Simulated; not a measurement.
# Run report: MoHSe2, geometry relaxation

- system: MoHSe2 (slab, 4 atoms in the cell)
- method: DFT, scan0x, dispersion d3bj, plane waves, PAW, PAW set soft_1

The structure derives from an entry of the Crystallography Open Database. The input holds or restrains some coordinates.

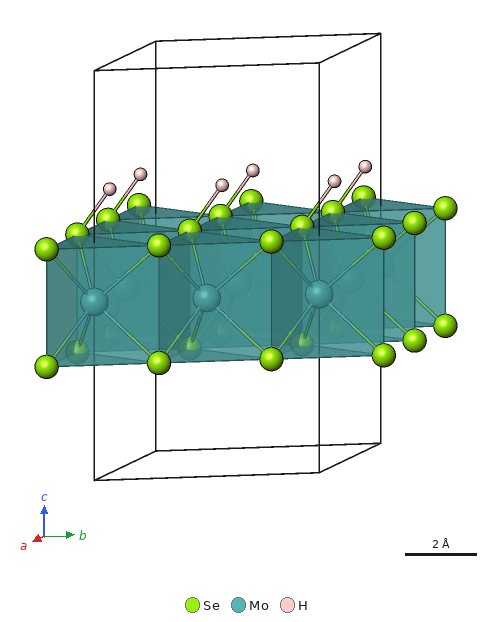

*The structure as given in the input (polyhedral view of the 2 × 2 repeat of the cell, with the vacuum cut short, seen slightly off an axis; polyhedra are completed across the faces of the cell). An atom can appear more than once, as a periodic image.*

### Outcome

```csv
quantity,value
outcome,refused by the program
hardware,"1 thread of Intel Xeon (Granite Rapids), 32 GiB of memory available, shared host"
```

The input was spoiled on purpose: an unknown functional (`hamiltonian.xc`). The program refused the input: “YAML parse error: error: line 16 column 7: hamiltonian.xc: unknown variant `scan0x`, expected one of `lda`, `lda-pw`, `pw92`, `pbe`, `pbesol`, `rpbe`, `revpbe`, `blyp`, `pbe0`, `revpbe0`, `b3lyp`, `b3lyp5`, `hse06`, `wpbeh`, `hiss`, `lc_wpbe`, `cam_b3lyp`, `hf`, `r2scan`, `r2scanh`, `r2scan0`, `r2scan50` …”

### Input file
```yaml
crystal:
  lattice:
    - [3.2820569396, 0.0, 0.0]
    - [-1.6410284698, 2.8423446863, 0.0]
    - [0.0, 0.0, 18.8500024245]
  atoms:
    - { symbol: Se, position: [0.3333333333, 0.6666666667, 0.2122015642] }
    - { symbol: Mo, position: [0.0, 0.0, 0.30105942] }
    - { symbol: Se, position: [0.3333333333, 0.6666666667, 0.3899205029] }
    - { symbol: H, position: [0.5, 1.0, 0.4604691267], spin: 1.0 }
basis:
  ecutwfc: 420
kpoints:
  mp_grid: { grid: [9, 9, 1] }
hamiltonian:
  xc: scan0x
  pseudopotentials: { kind: paw, paw: { folder: soft_1 } }
  dispersion: d3bj
scf:
  occupations: { method: gaussian, width: 0.05 }
  max_iter: 50
output:
  forces: true
  eigenvalues: true
magnetization:
  spin_polarized: true
relax:
  adjacent_minimum: "off"
  f_tol: 0.025
  max_steps: 16
  constraints: [{ sites: [0, 1, 2] }, { sites: [3], fix: xy }]
efield:
  axis: 3
  dipole_correction: true
  ramp_width: 0.04
```

Launched with:
```bash
dft run input.yaml --threads 1 --pin off --max-ram 3072MiB --backend cpu --events-out ev --progress --plain --runs-dir out
```

### What the program printed
```
Error: YAML parse error: error: line 16 column 7: hamiltonian.xc: unknown variant `scan0x`, expected one of `lda`, `lda-pw`, `pw92`, `pbe`, `pbesol`, `rpbe`, `revpbe`, `blyp`, `pbe0`, `revpbe0`, `b3lyp`, `b3lyp5`, `hse06`, `wpbeh`, `hiss`, `lc_wpbe`, `cam_b3lyp`, `hf`, `r2scan`, `r2scanh`, `r2scan0`, `r2scan50`
  --> <input>:16:7
   |
14 |   mp_grid: { grid: [9, 9, 1] }
15 | hamiltonian:
16 |   xc: scan0x
   |       ^ hamiltonian.xc: unknown variant `scan0x`, expected one of `lda`, `lda-pw`, `pw92`, `pbe`, `pbesol`, `rpbe`, `revpbe`, `blyp`, `pbe0`, `revpbe0`, `b3lyp`, `b3lyp5`, `hse06`, `wpbeh`, `hiss`, `lc_wpbe`, `cam_b3lyp`, `hf`, `r2scan`, `r2scanh`, `r2scan0`, `r2scan50`
17 |   pseudopotentials: { kind: paw, paw: { folder: soft_1 } }
18 |   dispersion: d3bj
   |
```

Timing: the run behind this (4 atoms in its input) lasted 0.02 s of wall time on one thread of Intel Xeon 6975P-C (Granite Rapids). The machine was shared, and the program was a development build.
